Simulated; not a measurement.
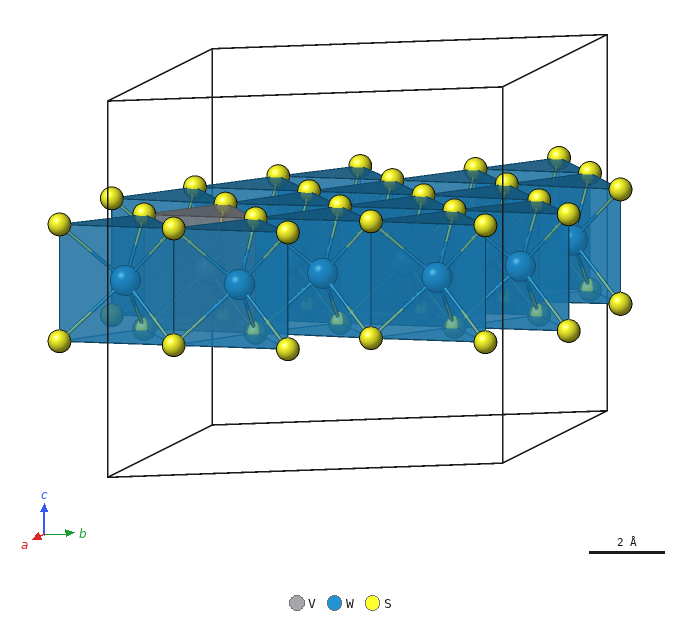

The structure as given in the input (polyhedral view of the cell of the calculation, with the vacuum cut short, seen slightly off an axis; polyhedra are completed across the faces of the cell). An atom can appear more than once, as a periodic image.

**VW11S24 (charge −1): single-point calculation (part 1 of 2)**

VW11S24 (defect cell, 36 atoms in the cell, total charge −1), computed with DFT, PBE, dispersion d3bj, plane waves, PAW, spin-polarised.

The structure derives from a Materials Project entry. Some settings of this run were made unusual or wrong on purpose.

Input file:
```yaml
crystal:
  lattice:
    - [0.0, -10.9455796992, 0.0]
    - [9.4791500786, 5.4727898496, 0.0]
    - [0.0, 0.0, 16.939467204]
  atoms:
    - { symbol: V, position: [0.6666923226, 0.1669912093, -0.0003620087], spin: 2.0 }
    - { symbol: W, position: [0.3338720629, 1.0006907804, -0.0003426282] }
    - { symbol: W, position: [0.5001804894, 0.3333209254, -0.0003303098] }
    - { symbol: W, position: [0.166607279, 0.1670189182, -0.0003466824] }
    - { symbol: W, position: [0.8330394299, 0.000520245, -0.0003639785] }
    - { symbol: W, position: [0.6666986602, 0.6669019464, -0.0003415479] }
    - { symbol: W, position: [0.3333909915, 0.5003590491, -0.0003425255] }
    - { symbol: W, position: [-0.0004512632, 0.3335213936, -0.0003563849] }
    - { symbol: W, position: [0.5003764274, 0.8341813146, -0.0003671648] }
    - { symbol: W, position: [0.1668019834, 0.6671151689, -0.0003369628] }
    - { symbol: W, position: [0.833217101, 0.4998531551, -0.0003397895] }
    - { symbol: W, position: [3.02877e-05, 0.8336645016, -0.0003421098] }
    - { symbol: S, position: [0.8293753432, 0.3296993737, 0.9084653936] }
    - { symbol: S, position: [0.5040204472, 0.167007786, 0.9084772975] }
    - { symbol: S, position: [0.6666965102, 0.4999130804, 0.9067360702] }
    - { symbol: S, position: [0.3335419494, 0.333461771, 0.9066528991] }
    - { symbol: S, position: [-0.0003504723, 0.1670374515, 0.9067196321] }
    - { symbol: S, position: [0.8331438291, 0.8338222651, 0.9066451218] }
    - { symbol: S, position: [0.5002670111, 0.6673856198, 0.9066365865] }
    - { symbol: S, position: [0.1663373474, 0.5001997116, 0.9066516949] }
    - { symbol: S, position: [0.6666995214, 0.0043251332, 0.9084317508] }
    - { symbol: S, position: [0.3337610295, 0.8340906487, 0.9067231595] }
    - { symbol: S, position: [-0.0001171326, 0.6666285646, 0.9066553038] }
    - { symbol: S, position: [0.1670880983, 0.000556881, 0.9066528083] }
    - { symbol: S, position: [0.8293708294, 0.3296617359, 0.0908169411] }
    - { symbol: S, position: [0.5040404382, 0.1669972482, 0.0908431965] }
    - { symbol: S, position: [0.6667083403, 0.4999212825, 0.0925917479] }
    - { symbol: S, position: [0.3335199698, 0.3334590287, 0.0926667428] }
    - { symbol: S, position: [-0.0003817531, 0.1670172079, 0.0925732854] }
    - { symbol: S, position: [0.8331308588, 0.8338578518, 0.0926470177] }
    - { symbol: S, position: [0.5002820807, 0.6674357919, 0.0926576712] }
    - { symbol: S, position: [0.1663285182, 0.5001806068, 0.0926586259] }
    - { symbol: S, position: [0.6667030956, 0.0043329618, 0.090808112] }
    - { symbol: S, position: [0.3338174201, 0.83410689, 0.0925675138] }
    - { symbol: S, position: [-0.000119088, 0.6666349945, 0.0926753739] }
    - { symbol: S, position: [0.1670770889, 0.0005627586, 0.0926584756] }
  host:
    lattice:
      - [3.1597166929, 0.0, 0.0]
      - [-1.5798583464, 2.7363949248, 0.0]
      - [0.0, 0.0, 16.939467204]
    atoms:
      - { symbol: W, position: [0.3333333333, 0.6666666667, 0.0] }
      - { symbol: S, position: [0.6666666667, 0.3333333333, 0.9069626206] }
      - { symbol: S, position: [0.6666666667, 0.3333333333, 0.0930373794] }
total_charge: -1
basis:
  ecutwfc: 420
  xc_grid: 2
kpoints:
  mp_grid: { grid: [2, 2, 2], shift: [0.0, 0.0, 0.0] }
hamiltonian:
  xc: pbe
  dispersion: d3bj
scf:
  occupations: { method: fermi_dirac, width: 1.0 }
  max_iter: 60
output:
  forces: true
  eigenvalues: true
magnetization:
  spin_polarized: true
```

Hardware: 4 threads of AMD EPYC (Zen 5), 32 GiB of memory available, shared host.

Launch command:
```bash
dft run input.yaml --threads 4 --pin off --max-ram 10240MiB --backend cpu --events-out ev --progress --plain --runs-dir out
```

What the program printed:
```
band count auto-derived: 423 (N_el = 312.0; filled up to band 156; 193 by the electrons, moments and atoms)
Engine: dft, x86_64-unknown-linux-gnu
Pseudopotentials: kind: paw
Pseudopotential: V, paw, valence charge 13, recommended cutoff 420 eV (normal), V.paw
Pseudopotential: W, paw, valence charge 14, recommended cutoff 420 eV (normal), W.paw
Pseudopotential: S, paw, valence charge 6, recommended cutoff 420 eV (normal), S.paw
Functional definition: PBE
  parameter kappa = 0.804
  parameter beta = 0.06672455060314922
  exchange = pbe_x(kappa = kappa, mu = beta*pi^2/3)
  correlation = pbe_c(beta = beta)
Crystal: 36 atoms, lattice volume = 1757.551 Å³
Basis set: ecut = 420 eV, 34413 PW (Γ), exchange–correlation on 150×150×240 points (8 copies of the dense FFT grid, shifted against one another)
Bands: 423, of which v1, the nominal top of the filled ones, is band 156 counted from 1 (155 counted from 0)
Symmetry: 1 space group operations
Space group: P1 (ITA 1), of the structure as read, at distance tolerance 1.2e-4 Å
Magnetic group: BNS 1.1 (UNI 1), of the structure as read, at distance tolerance 1.2e-4 Å
k-points: 8
Non-local potential: V, projectors of the file, l = 0: 3, l = 1: 2, l = 2: 3, l = 3: 1
Non-local potential: W, projectors of the file, l = 0: 3, l = 1: 2, l = 2: 2, l = 3: 1
Non-local potential: S, projectors of the file, l = 0: 2, l = 1: 2, l = 2: 2
PAW form: soft (Blöchl's): semilocal exchange-correlation on the pseudo side does not see the compensation charge
PAW one-centre angular grid: V, 590 points (default); XC on 64 Gauss nodes
PAW one-centre angular grid: W, 590 points (default); XC on 64 Gauss nodes
PAW one-centre angular grid: S, 110 points (default); XC on 64 Gauss nodes
Initial density: superposition of atomic densities (neutral atoms scaled as one to the charged cell's electrons: chi_scale 0, normalization atom)
Starting moments: Σ|m| = 2 μB on 1 of 36 sites
Initial wavefunctions: pseudopotential atomic-orbital guess
Functional: x = pbe(κ = 0.804, μ = 0.2195149727645171), c = pbe(β = 0.06672455060314922)
SCF iter   1: F=—  HF=-138859.307243 eV  |F-HF|=—  |Δ(HF+E_count)|=         —  Δρ=2.08e-2 (↑2.08e-2 ↓1.61e-2)  dr2=1.93e1  dr2_m=2.13e0  M=0.187 μB ∫|m|=0.312 μB  β_m=0.30  ethr=3.10e-3  ⟨swp⟩=13.4  Hψ=47762  notcnv=0
Mixer restart at iter 1: flushing history
preconditioner: auto → LDOS  [metal: Δε(μ)=1.749 eV  Ē_g=15.285 eV  σ=1.000 eV  W_gap=0.40  n_scr=262 (ndim 8)  ℏωp=13.0 eV  f_vac=0.598  D(μ)=13.93/eV (n_scr^D=42)]
spin=Collinear: LDOS preconditioning applied to the charge; magnetization (m = ρ↑ − ρ↓) channel mixes plain (no charge-response kernel on spin).
SCF iter   2: F=—  HF=-138855.862608 eV  |F-HF|=—  |Δ(HF+E_count)|=    3.44e0  Δρ=1.35e-2 (↑1.35e-2 ↓1.07e-2)  dr2=7.10e0  dr2_m=1.08e0  M=0.163 μB ∫|m|=0.275 μB  β_m=0.53  ethr=3.10e-3  ⟨swp⟩=1.3  Hψ=8313  notcnv=0
SCF iter   3: F=—  HF=-138854.595351 eV  |F-HF|=—  |Δ(HF+E_count)|=    1.27e0  Δρ=2.82e-3 (↑2.82e-3 ↓2.71e-3)  dr2=1.14e-1  dr2_m=7.97e-2  M=0.062 μB ∫|m|=0.125 μB  β_m=0.62  ethr=2.27e-3  ⟨swp⟩=2.4  Hψ=9471  notcnv=0
SCF iter   4: F=—  HF=-138854.593687 eV  |F-HF|=—  |Δ(HF+E_count)|=   1.66e-3  Δρ=1.05e-3 (↑1.05e-3 ↓9.97e-4)  dr2=1.02e-2  dr2_m=1.39e-2  M=0.027 μB ∫|m|=0.063 μB  β_m=0.76  ethr=3.64e-5  ⟨swp⟩=2.0  Hψ=11119  notcnv=0
SCF iter   5: F=—  HF=-138854.601833 eV  |F-HF|=—  |Δ(HF+E_count)|=   8.15e-3  Δρ=1.81e-4 (↑1.81e-4 ↓1.69e-4)  dr2=2.19e-3  dr2_m=2.90e-4  M=0.004 μB ∫|m|=0.017 μB  β_m=0.74  ethr=3.27e-6  ⟨swp⟩=3.0  Hψ=12410  notcnv=0
SCF iter   6: F=—  HF=-138854.601401 eV  |F-HF|=—  |Δ(HF+E_count)|=   4.33e-4  Δρ=9.45e-5 (↑5.42e-5 ↓9.45e-5)  dr2=2.88e-4  dr2_m=4.93e-5  M=0.001 μB ∫|m|=0.009 μB  β_m=0.77  ethr=7.00e-7  ⟨swp⟩=2.0  Hψ=10810  notcnv=0
SCF iter   7: F=—  HF=-138854.601339 eV  |F-HF|=—  |Δ(HF+E_count)|=   6.14e-5  Δρ=2.63e-5 (↑2.63e-5 ↓1.38e-5)  dr2=3.38e-5  dr2_m=3.08e-6  M=0.000 μB ∫|m|=0.003 μB  β_m=0.73  ethr=9.23e-8  ⟨swp⟩=2.0  Hψ=10887  notcnv=0
SCF iter   8: F=—  HF=-138854.601350 eV  |F-HF|=—  |Δ(HF+E_count)|=   1.08e-5  Δρ=6.21e-6 (↑6.21e-6 ↓4.09e-6)  dr2=2.07e-6  dr2_m=1.78e-7  M=-0.000 μB ∫|m|=0.001 μB  β_m=0.74  ethr=1.08e-8  ⟨swp⟩=2.8  Hψ=13225  notcnv=0
SCF iter   9: F=—  HF=-138854.601350 eV  |F-HF|=—  |Δ(HF+E_count)|=   3.28e-7  Δρ=2.27e-6 (↑2.09e-6 ↓2.27e-6)  dr2=4.44e-7  dr2_m=2.77e-8  M=-0.000 μB ∫|m|=0.001 μB  β_m=0.68  ethr=6.63e-10  ⟨swp⟩=3.0  Hψ=14366  notcnv=0
SCF iter  10: F=—  HF=-138854.601350 eV  |F-HF|=—  |Δ(HF+E_count)|=   2.31e-8  Δρ=6.41e-7 (↑6.41e-7 ↓5.60e-7)  dr2=6.45e-9  dr2_m=3.89e-9  M=-0.000 μB ∫|m|=0.000 μB  β_m=0.75  ethr=1.42e-10  ⟨swp⟩=4.0  Hψ=15777  notcnv=0
SCF iter  11: F=—  HF=-138854.601350 eV  |F-HF|=—  |Δ(HF+E_count)|=   6.19e-8  Δρ=2.35e-7 (↑1.73e-7 ↓2.35e-7)  dr2=2.04e-9  dr2_m=3.42e-10  M=-0.000 μB ∫|m|=0.000 μB  β_m=0.69  ethr=2.07e-12  ⟨swp⟩=5.0  Hψ=19469  notcnv=0
iter 12 met the thresholds in force, and the SCF goes on: an eigenvalue changes by 160.82 meV, over its tolerance of 10.00 meV (output.eigenvalues, Limitations)
SCF iter  12: F=-138854.601351 eV  HF=-138854.601351 eV  |F-HF|=1.42e-8  |Δ(HF+E_count)|=   8.15e-7  Δρ=7.91e-8 (↑6.93e-8 ↓7.91e-8)  dr2=1.38e-10  dr2_m=6.91e-11  M=0.000 μB ∫|m|=0.000 μB  β_m=0.79  ethr=1.00e-12  ⟨swp⟩=16.6  Hψ=46913  notcnv=0
iter 13 met the thresholds in force, and the SCF goes on: an eigenvalue changes by 160.82 meV, over its tolerance of 10.00 meV (output.eigenvalues, Limitations)
SCF iter  13: F=-138854.601351 eV  HF=-138854.601351 eV  |F-HF|=1.69e-8  |Δ(HF+E_count)|=   3.22e-8  Δρ=6.06e-8 (↑6.06e-8 ↓4.85e-8)  dr2=3.40e-10  dr2_m=9.42e-12  M=0.000 μB ∫|m|=0.000 μB  β_m=0.80  ethr=1.00e-12  ⟨swp⟩=1.1  Hψ=24212  notcnv=0
SCF iter  14: F=-138854.601351 eV  HF=-138854.601351 eV  |F-HF|=1.97e-8  |Δ(HF+E_count)|=   2.44e-8  Δρ=2.84e-8 (↑2.84e-8 ↓2.58e-8)  dr2=3.70e-11  dr2_m=7.26e-12  M=0.000 μB ∫|m|=0.000 μB  ethr=1.00e-12  ⟨swp⟩=1.0  Hψ=19642  notcnv=0
SCF 1 converged in 14 iterations: F = -138854.601351 eV  dr2 = 3.70e-11
  greatest PAW one-centre occupation: 0.999 electrons in one spin orbital (limit 2), on the V atom at site 0 (counted from 0), in its partial waves of l = 0
```

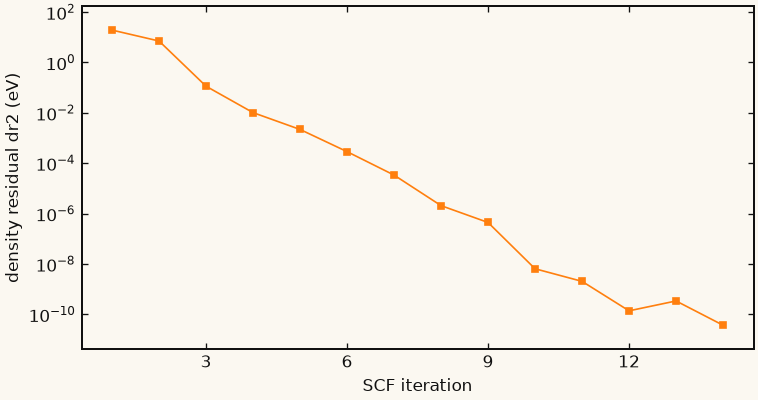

Convergence of the self-consistent field: density residual dr2 against the SCF iteration. The residual comes down, with one marked jump up, by a factor of about 2.5, at step 13.

```
WARN: the starting moments were not kept: the SCF closed with an absolute magnetisation of 2.8e-4 μB, where they sum to 2 μB in size (1 site). That is at most 0.1 of that sum. Measured as dr2_m measures the in/out step, that magnetisation stands 4.1e-10 eV from none, at or under the dr2_threshold of 1.0e-7 eV: it is no larger than a step whose dr2_m would equal this threshold. The system may hold no moment; this SCF shows only that its start led to no more than that. To try another start: raise the starting moments (crystal.atoms[].spin, magnetization.per_species, magnetization.initial_magnetization, or on a non-collinear deck that types none of these the spinor_matrix: blocks that start its atoms; where the total moment is fixed, keep their sum and leave initial_magnetization as it is; typed ones take the place of any that the run laid by itself, positive ones on a crystal's lanthanoids without a Hubbard term where scf.initial_density.shell_occupations: [] is typed) or, if the notice of its spin-set hold's release reads "site moments contracting" or "site moments show no strong build", lengthen the hold (scf.mixing.spin_hold: { on: { confirm: 4 } }). Each may lead to a state that holds a moment. A second SCF, from the converged charge density, with the starting moments and any scf.initial_density.shell_occupations laid on it anew, would have followed, and was not run: the deck does not ask for one (magnetization.retry_lost_moments is false, the default). To let it run, set magnetization.retry_lost_moments: true and run the deck again, where that key's refused combinations let it; where memory then withholds it, that run's warning says so.
SCF converged after 14 iterations
an eigenvalue changed by more than its tolerance at an iteration that met the thresholds in force, so the SCF went on 2 times: the last check was not made
the last check of whether an eigenvalue changes by more than its tolerance under the output density was not made (no_room)
Magnetization: 0.0000 μB (156.0000 up, 156.0000 down)
Absolute magnetization: 0.0003 μB (∫|ρ↑−ρ↓|, with the PAW one-centre terms)
Spin contamination: 0.0000 ħ² per cell (⟨S²⟩ above its minimum at these occupations)
Per-site moments (μB) at R_I (Å): [(3.31778865018942e-7, 0.9722304785070313), (-2.7676810126723233e-7, 0.9915198139307101), (-2.8076197146604365e-7, 0.9915645087841287), (4.569384787009881e-8, 0.994343641736482), (-2.8464842542564057e-7, 0.9915174503724341), (4.2816296771115687e-8, 0.9943078453866852), (6.907561524015632e-8, 0.9953179428808967), (-2.7678133631197033e-7, 0.9915444041295168), (-2.8356257625760305e-7, 0.9915202502155839), (4.532930412723015e-8, 0.9943327623515573), (-2.798513544220786e-7, 0.9915390045278496), (6.879867846829017e-8, 0.9952867076194946), (9.97281582413564e-8, 0.9723508287668983), (1.0674969369884779e-7, 0.9722437013871088), (1.2111791760691134e-7, 0.9935211619811559), (4.959801368497263e-8, 0.994343641736482), (1.3870979374294178e-7, 0.9934650792578803), (5.975017451411502e-8, 0.994381919759314), (5.053117073986586e-8, 0.9943893308079442), (8.261710674327933e-8, 0.9943741159744126), (9.742496716513945e-8, 0.9724164765983305), (1.3306631603871024e-7, 0.9935218300971721), (5.535101369160986e-8, 0.9943327623515573), (8.201102849719405e-8, 0.9943907428619663), (7.627785443165892e-8, 0.9723080208272511), (8.470999286836809e-8, 0.9723613617914136), (1.533237731851164e-7, 0.9935285388756703), (4.9728007781395463e-8, 0.9943606592039047), (8.957632454549953e-8, 0.9935067420818119), (9.267988149355961e-8, 0.9943078453866852), (7.91555966544387e-8, 0.9943205227013304), (5.532212088873972e-8, 0.9943524396096713), (1.2023112021852452e-7, 0.9722304785070313), (9.199892167230499e-8, 0.9934710329620993), (4.847488865756696e-8, 0.9943714060052957), (4.567880437528983e-8, 0.9943729928367495)]
Free energy (F): -138854.601351 eV
Harris-Foulkes:  -138854.601351 eV  (|F-HF|=1.97e-8)
Internal energy: -138797.636099 eV  (E = F + TS)
E sigma→0 (E₀):  -138826.118725 eV
Entropy (-TS):   -56.965252 eV (-1582.368 meV/atom)
Fermi energy:    1.423041 eV
--- Per-component energies (eV) ---
  E_band       = -5400.709228
  E_kinetic    = 7932.652739
  E_local      = -149881.624462  (includes V_loc(G=0)·N_el)
  E_nonlocal   = 659.104887
  E_hartree    = 71251.618259
  E_xc         = -5412.935532
  E_vxc        = -4911.126107  (∫ρ·V_xc dr)
  E_paw        = -109715.670713  (= ΣΔE_a)
  E_vpaw       = -1702.952369  (= ΣTr[D̂ρ^β])
  E_aug_tail   = -0.000413  (compensation charges beyond the density's cutoff)
  E_ewald      = 46380.367951
  E_disp       = -11.148815  (pairwise vdW)
  E_smearing   = -56.965252  (= −TS)
  E_closure    = -0.000000  (closes the sum)
  E_deformation_potential = -6.414192  (in the stress; not in F)
  Σ components = -138854.601351   (vs F -138854.601351, Δ=0.00e0)
```

Timing: the run behind this (36 atoms in its input) took 4.4 min (wall time) on 4 threads of AMD EPYC 9R45 (Zen 5). The machine was shared with other jobs. The program was a development build.
